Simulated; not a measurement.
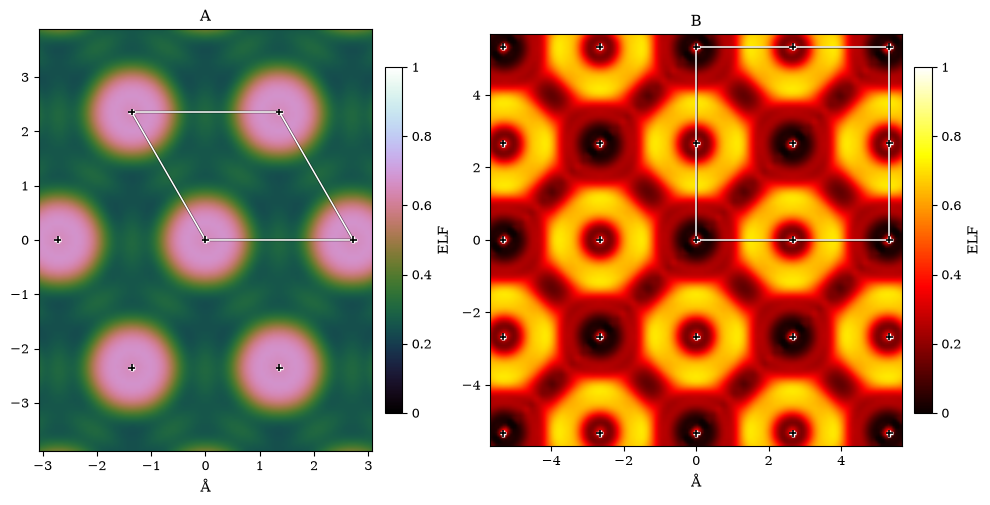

The electron localisation function of 2 systems, each on a plane through atoms (crosses mark nuclei in the plane).

Computed with Kohn-Sham DFT of a periodic cell, HSE06, built-in PAW.

System 1: Pt, the (001) plane of the conventional cell. Space group P6₃/mmc; a cell that goes back to a database of computed crystals (as listed there, or changed since), not necessarily the ambient phase.

System 2: GaAs, the (010) plane of the conventional cell. Space group Fm-3m; a generated structure, not necessarily the stable one.

```cif
data_structure
_symmetry_space_group_name_H-M 'P 1'
_symmetry_Int_Tables_number 1
_cell_length_a 5.3275
_cell_length_b 5.3275
_cell_length_c 5.3275
_cell_angle_alpha 90.000
_cell_angle_beta 90.000
_cell_angle_gamma 90.000
_cell_volume 151.21
loop_
_atom_site_label
_atom_site_type_symbol
_atom_site_fract_x
_atom_site_fract_y
_atom_site_fract_z
_atom_site_occupancy
Ga1 Ga 0.00000 0.00000 0.00000 1
Ga2 Ga 0.50000 0.50000 0.00000 1
Ga3 Ga 0.50000 0.00000 0.50000 1
Ga4 Ga 0.00000 0.50000 0.50000 1
As1 As 0.50000 0.00000 0.00000 1
As2 As 0.00000 0.50000 0.00000 1
As3 As 0.00000 0.00000 0.50000 1
As4 As 0.50000 0.50000 0.50000 1
```

Q: Which map belongs to which system?

A: Panel A is system 1, Pt: the plane holds Pt. Pt–Pt (2.72 Å): the ELF is about 0.30 at the midpoint (no localised pair shows between them). Panel B is system 2, GaAs: the plane holds Ga and As. Ga–As (2.66 Å): the ELF peaks at about 0.70 between the atoms.

Cost: of two timed runs behind this (HSE06 cell relaxation; inputs of 2 atoms), the shorter needed 26 s of wall time and the longer 59 s, on 2 threads of AMD EPYC 7R13 (Zen 3) or Arm Neoverse V1, plus one NVIDIA H100 GPU for one of the runs. Launch command of the longer: `dft run input.yaml --threads 2 --pin off --max-ram 5632MiB --backend cpu --events-out ev --progress --plain --runs-dir out`. The hosts were shared, and the program was a development build.
